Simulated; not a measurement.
# Two runs on La2NiO4

System: La2NiO4 (I4/mmm, 7 atoms in the cell).
Method of run 1: DFT with r2SCAN, PAW plane waves, Ueff = 1.56 eV on Ni d, spin-polarised.

The structure derives from an entry of the Crystallography Open Database. Text and figures count atoms from 1; the logs count them from 0 in places.

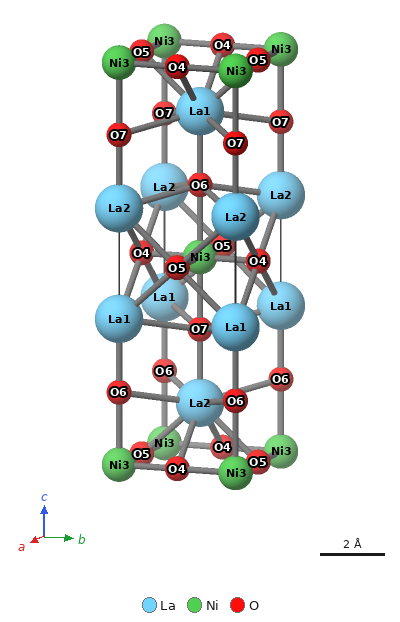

**Figure 1.** The starting structure (ball-and-stick view of the cell 2 times as large as that of the calculation, set on its symmetry axes, seen slightly off an axis; atoms are numbered from 1 in the order of the input).

## Input, run 1
```yaml
crystal:
  lattice:
    - [-1.9584439, 1.9584439, 6.40839628]
    - [1.9584439, -1.9584439, 6.40839628]
    - [1.9584439, 1.9584439, -6.40839628]
  atoms:
    - { symbol: La, position: [0.3625, 0.3625, 0.0] }
    - { symbol: La, position: [0.6375, 0.6375, 0.0] }
    - { symbol: Ni, position: [0.0, 0.0, 0.0], spin: 1.6 }
    - { symbol: O, position: [0.5, 0.0, 0.5] }
    - { symbol: O, position: [0.0, 0.5, 0.5] }
    - { symbol: O, position: [0.1797, 0.1797, 0.0] }
    - { symbol: O, position: [0.8203, 0.8203, 0.0] }
kpoints:
  mp_grid: { grid: [6, 6, 6], shift: [0, 0, 0] }
magnetization:
  spin_polarized: true
scf:
  occupations: { method: fermi_dirac }
hamiltonian:
  pseudopotentials: { kind: paw }
  xc: r2scan
  hubbard:
    projectors: all-electron-ortho-atomic
    sites: [{ species: Ni, l: d, u_eff: 1.56 }]
basis:
  ecutwfc: 500
output:
  forces: true
  stress: true
  eigenvalues: true
relax:
  max_steps: 40
  cell: {}
```

Launched with:
```bash
dft run input.yaml --threads 1 --pin off --max-ram 2560MiB --backend cpu --events-out ev --progress --plain --runs-dir out
```

Hardware: 1 thread of Intel Xeon (Granite Rapids), 64 GiB of memory available, shared host.

## Output, shortened to warnings, some set-up lines, iterations and results (run 1)
```
Basis set: ecut = 500 eV, 2495 PW (Γ), FFT grids on a1+a3, a2+a3, a3, exchange–correlation on 120×120×216 points (64 copies of the dense FFT grid, shifted against one another)
Symmetry: 16 space group operations
k-points: 30 of 216
Initial density: superposition of atomic densities (chi_scale 0.1, normalization cell, long waves kept (reshape's long-wave potential 0.06 eV rms))
[...]
SCF iter   1: F=—  HF=-20658.343254 eV  |F-HF|=—  |Δ(HF+E_count)|=         —  Δρ=1.19e-1 (↑4.16e-2 ↓1.19e-1)  dr2=1.59e1  dr2_τ=4.28e-2  dr2_m=1.91e0  M=0.776 μB ∫|m|=0.793 …
SCF iter   2: F=—  HF=-20657.282792 eV  |F-HF|=—  |Δ(HF+E_count)|=    1.06e0  Δρ=3.19e-2 (↑1.83e-2 ↓3.19e-2)  dr2=8.33e-1  dr2_τ=4.99e-2  dr2_m=1.43e-1  M=1.377 μB ∫|m|=1.420 …
SCF iter   3: F=—  HF=-20657.647490 eV  |F-HF|=—  |Δ(HF+E_count)|=   3.65e-1  Δρ=1.97e-2 (↑1.65e-2 ↓1.97e-2)  dr2=5.28e-1  dr2_τ=7.16e-3  dr2_m=5.35e-2  M=1.537 μB ∫|m|=1.593 …
SCF iter   4: F=—  HF=-20658.038216 eV  |F-HF|=—  |Δ(HF+E_count)|=   3.91e-1  Δρ=1.15e-2 (↑1.15e-2 ↓1.14e-2)  dr2=1.85e-1  dr2_τ=2.04e-3  dr2_m=5.61e-2  M=1.706 μB ∫|m|=1.764 …
SCF iter   5: F=—  HF=-20658.277068 eV  |F-HF|=—  |Δ(HF+E_count)|=   2.39e-1  Δρ=1.37e-2 (↑7.92e-3 ↓1.37e-2)  dr2=9.81e-2  dr2_τ=1.28e-3  dr2_m=8.49e-2  M=1.899 μB ∫|m|=1.960 …
[... 98 lines ...]
SCF iter  16: F=-20658.829423 eV  HF=-20658.829425 eV  |F-HF|=1.66e-6  |Δ(HF+E_count)|=   7.07e-7  Δρ=1.83e-5 (↑1.83e-5 ↓1.71e-5)  dr2=2.88e-6  dr2_τ=6.51e-9  dr2_m=7.64e-9  …
SCF iter  17: F=-20658.829425 eV  HF=-20658.829425 eV  |F-HF|=3.32e-7  |Δ(HF+E_count)|=   3.83e-7  Δρ=1.67e-5 (↑1.61e-5 ↓1.67e-5)  dr2=7.19e-7  dr2_τ=2.75e-9  dr2_m=3.15e-9  …
SCF iter  18: F=-20658.829425 eV  HF=-20658.829425 eV  |F-HF|=2.86e-7  |Δ(HF+E_count)|=   4.95e-8  Δρ=1.37e-5 (↑1.18e-5 ↓1.37e-5)  dr2=4.29e-7  dr2_τ=3.02e-9  dr2_m=3.07e-9  …
SCF iter  19: F=-20658.829425 eV  HF=-20658.829425 eV  |F-HF|=4.01e-8  |Δ(HF+E_count)|=   2.19e-7  Δρ=4.83e-6 (↑3.74e-6 ↓4.83e-6)  dr2=3.79e-8  dr2_τ=3.80e-10  dr2_m=8.13e-10 …
SCF 1 converged in 19 iterations: F = -20658.829425 eV  dr2 = 3.79e-8
a single-point calculation of the run's input, under the relaxation's own `scf.mixing.negative_modes` where the relaxation goes by `scf.lower_state_search: light` itself or types `scf.max_iter`, was made at the relaxed geometry, from the atoms, in 19 SCF iterations in all. It converged +0.0 meV …
SCF converged after 12 iterations
Stability not checked: this state was not tested for a lower state beside it, because the mixer in use, unlike msr1, does not test its closes by its own steps (another_mixer; see scf.mixing.algorithm and scf.lower_state_search)
Magnetization: 1.9901 μB (32.9950 up, 31.0050 down)
Absolute magnetization: 2.0613 μB (∫|ρ↑−ρ↓|, with the PAW one-centre terms)
Spin contamination: 0.0080 ħ² per cell (⟨S²⟩ above its minimum at these occupations)
Per-site moments (μB) at R_I (Å): [(0.0013491315332445923, 0.9598896126002159), (0.0013491315332443761, 0.9598896126002145), (1.642006907975574, 0.8027687193270715), (0.08536603536435194, 0.8027687193270715), (0.08536603536435178, 0.8027687193270715), (0.05682876686010742, 0.9154846672842917), …
Free energy (F): -20658.829425 eV
Harris-Foulkes:  -20658.829425 eV  (|F-HF|=3.64e-12)
Internal energy: -20658.825361 eV  (E = F + TS)
E sigma→0 (E₀):  -20658.827393 eV
Entropy (-TS):   -0.004064 eV (-0.581 meV/atom)
Fermi energy:    14.052450 eV
--- Per-component energies (eV) ---
  E_band       = -376.188217
  E_kinetic    = 1366.272715
  E_local      = -7252.537713  (includes V_loc(G=0)·N_el)
  E_nonlocal   = 1025.559785
  E_hartree    = 3068.007704
  E_xc         = -639.127422
  E_vxc        = -862.430763  (∫ρ·V_xc dr)
  E_hubbard    = 0.282617  (on-site DFT+U / exact-exchange correction)
  E_vhub       = -5.878772  (the Hubbard potential's part of the band-sum identity)
  E_paw        = -13161.387989  (= ΣΔE_a)
  E_vpaw       = -834.574989  (= ΣTr[D̂ρ^β])
  E_aug_tail   = 0.004540  (compensation charges beyond the density's cutoff)
  E_vtau       = 51.381676  (kinetic-family band-sum trace: ∫τ·v_τ [+ j·A + Jᵃ·Aᵃ] dr)
  E_ewald      = -5065.608790
  E_core_change = -0.290807  (= ΣΔE_core)
  E_smearing   = -0.004064  (= −TS)
  E_closure    = -0.000000  (closes the sum)
  Σ components = -20658.829425   (vs F -20658.829425, Δ=0.00e0)
--- Forces (eV/Å), atoms counted from 1 ---
[...]
```

For run 2 the input was changed thus:
```diff
-  occupations: { method: fermi_dirac }
+  occupations: { method: methfessel_paxton, width: 0.1 }
-  ecutwfc: 500
+  ecutwfc: "51.4 Ry"
```

Predict how the results change.

The energy of run 2 (smearing taken to zero) is 3.3 meV per atom lower, the joint effect of these numerical settings. The SCF takes 91 iterations over all geometry steps against 95.

## Output, shortened to warnings, some set-up lines, iterations and results (run 2)
```
Basis set: ecut = 699.3326265218916 eV, 4103 PW (Γ), FFT grids on a1+a3, a2+a3, a3, exchange–correlation on 144×144×256 points (64 copies of the dense FFT grid, shifted against one another)
Symmetry: 16 space group operations
k-points: 30 of 216
Initial density: superposition of atomic densities (chi_scale 0.1, normalization cell, long waves kept (reshape's long-wave potential 0.06 eV rms))
[...]
SCF iter   1: F=—  HF=-20658.339469 eV  |F-HF|=—  |Δ(HF+E_count)|=         —  Δρ=1.20e-1 (↑4.18e-2 ↓1.20e-1)  dr2=1.61e1  dr2_τ=4.31e-2  dr2_m=1.98e0  M=0.735 μB ∫|m|=0.755 …
SCF iter   2: F=—  HF=-20657.285567 eV  |F-HF|=—  |Δ(HF+E_count)|=    1.05e0  Δρ=3.22e-2 (↑1.79e-2 ↓3.22e-2)  dr2=8.19e-1  dr2_τ=4.99e-2  dr2_m=1.55e-1  M=1.393 μB ∫|m|=1.434 …
SCF iter   3: F=—  HF=-20657.647894 eV  |F-HF|=—  |Δ(HF+E_count)|=   3.62e-1  Δρ=1.87e-2 (↑1.60e-2 ↓1.87e-2)  dr2=5.28e-1  dr2_τ=6.91e-3  dr2_m=3.28e-2  M=1.507 μB ∫|m|=1.564 …
SCF iter   4: F=—  HF=-20658.050127 eV  |F-HF|=—  |Δ(HF+E_count)|=   4.02e-1  Δρ=1.26e-2 (↑1.26e-2 ↓1.25e-2)  dr2=1.78e-1  dr2_τ=1.99e-3  dr2_m=8.38e-2  M=1.721 μB ∫|m|=1.780 …
SCF iter   5: F=—  HF=-20658.275354 eV  |F-HF|=—  |Δ(HF+E_count)|=   2.25e-1  Δρ=1.67e-2 (↑9.22e-3 ↓1.67e-2)  dr2=1.37e-1  dr2_τ=1.68e-3  dr2_m=1.26e-1  M=1.964 μB ∫|m|=2.021 …
[... 94 lines ...]
SCF iter  17: F=-20658.850557 eV  HF=-20658.850553 eV  |F-HF|=4.24e-6  |Δ(HF+E_count)|=   2.13e-6  S|Δr|=    0.00e0  Δρ=5.19e-5 (↑3.88e-5 ↓5.19e-5)  dr2=3.18e-6  …
SCF iter  18: F=-20658.850558 eV  HF=-20658.850558 eV  |F-HF|=4.17e-7  |Δ(HF+E_count)|=   5.43e-6  S|Δr|=    0.00e0  Δρ=2.47e-5 (↑2.14e-5 ↓2.47e-5)  dr2=1.84e-6  …
SCF iter  19: F=-20658.850558 eV  HF=-20658.850559 eV  |F-HF|=3.19e-7  |Δ(HF+E_count)|=   2.38e-7  S|Δr|=    0.00e0  Δρ=9.23e-6 (↑8.90e-6 ↓9.23e-6)  dr2=4.93e-7  …
SCF iter  20: F=-20658.850558 eV  HF=-20658.850558 eV  |F-HF|=1.04e-8  |Δ(HF+E_count)|=   1.64e-7  S|Δr|=    0.00e0  Δρ=5.05e-6 (↑4.66e-6 ↓5.05e-6)  dr2=8.21e-8  …
SCF 1 converged in 20 iterations: F = -20658.850558 eV  dr2 = 8.21e-8
a single-point calculation of the run's input, under the relaxation's own `scf.mixing.negative_modes` where the relaxation goes by `scf.lower_state_search: light` itself or types `scf.max_iter`, was made at the relaxed geometry, from the atoms, in 20 SCF iterations in all. It converged +0.0 meV …
SCF converged after 10 iterations
Stability not checked: this state was not tested for a lower state beside it, because cold or Methfessel-Paxton smearing, or corrected tetrahedra, fill the levels in a way that the test cannot read (fill_not_monotonic; see scf.lower_state_search)
Magnetization: 1.9965 μB (32.9982 up, 31.0018 down)
Absolute magnetization: 2.0684 μB (∫|ρ↑−ρ↓|, with the PAW one-centre terms)
Spin contamination: 0.0054 ħ² per cell (⟨S²⟩ above its minimum at these occupations)
Per-site moments (μB) at R_I (Å): [(0.0012735184468499142, 0.959820043125101), (0.0012735184468499639, 0.9598200431251033), (1.6458521614162513, 0.8029984980600517), (0.08726760752284232, 0.8029984980600517), (0.08726760752284107, 0.8029984980600517), (0.05657868144801863, 0.9155316583948294), …
Free energy (F): -20658.850558 eV
Harris-Foulkes:  -20658.850558 eV  (|F-HF|=1.46e-11)
Internal energy: -20658.850399 eV  (E = F + TS)
E sigma→0 (E₀):  -20658.850519 eV
Entropy (-TS):   -0.000159 eV (-0.023 meV/atom)
Fermi energy:    14.029460 eV
Step filling:    the computed levels leave a gap of 0.0588 eV = 0.6 smearing widths at the electron count; against every level under it full and every level over it empty, smearing changes F+E_penalty+E_count by -0.030 meV and its σ→0 estimate by +0.010 meV
--- Per-component energies (eV) ---
  E_band       = -376.287385
  E_kinetic    = 1366.634028
  E_local      = -7254.372469  (includes V_loc(G=0)·N_el)
  E_nonlocal   = 1025.875950
  E_hartree    = 3069.057089
  E_xc         = -639.233507
  E_vxc        = -862.573943  (∫ρ·V_xc dr)
  E_hubbard    = 0.280559  (on-site DFT+U / exact-exchange correction)
  E_vhub       = -5.883528  (the Hubbard potential's part of the band-sum identity)
  E_paw        = -13161.795552  (= ΣΔE_a)
  E_vpaw       = -835.479201  (= ΣTr[D̂ρ^β])
  E_aug_tail   = 0.001088  (compensation charges beyond the density's cutoff)
  E_vtau       = 51.396129  (kinetic-family band-sum trace: ∫τ·v_τ [+ j·A + Jᵃ·Aᵃ] dr)
[...]
```

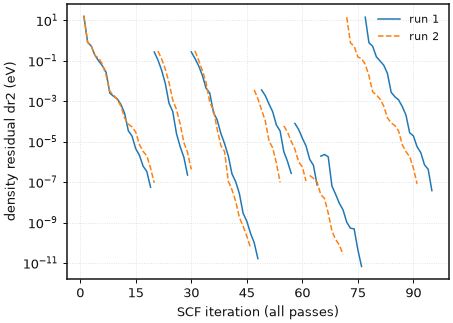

**Figure 2.** Convergence of the two runs: density residual dr2 against the SCF iteration. A break in a curve parts two SCF passes. Run 1 takes 95 iterations in all, and run 2 takes 91.

## The two runs side by side

| quantity | run 1 | run 2 |
| --- | --- | --- |
| outcome | converged | converged |
| free energy per atom (eV) | −2951.2613 | −2951.2644 |
| energy per atom, smearing taken to zero (eV) | −2951.2611 | −2951.2644 |
| net moment of the cell (μB) | 1.99 | 2.00 |
| absolute moment of the cell (μB) | 2.06 | 2.07 |
| pressure (GPa) | 0.00 | 0.01 |
| largest force (eV/Å) | 0.003 | 0.003 |
| SCF iterations | 95 | 91 |
| irreducible k-points | 30 | 30 |
| wall time (shared host) | 3.3 min | 4.3 min |
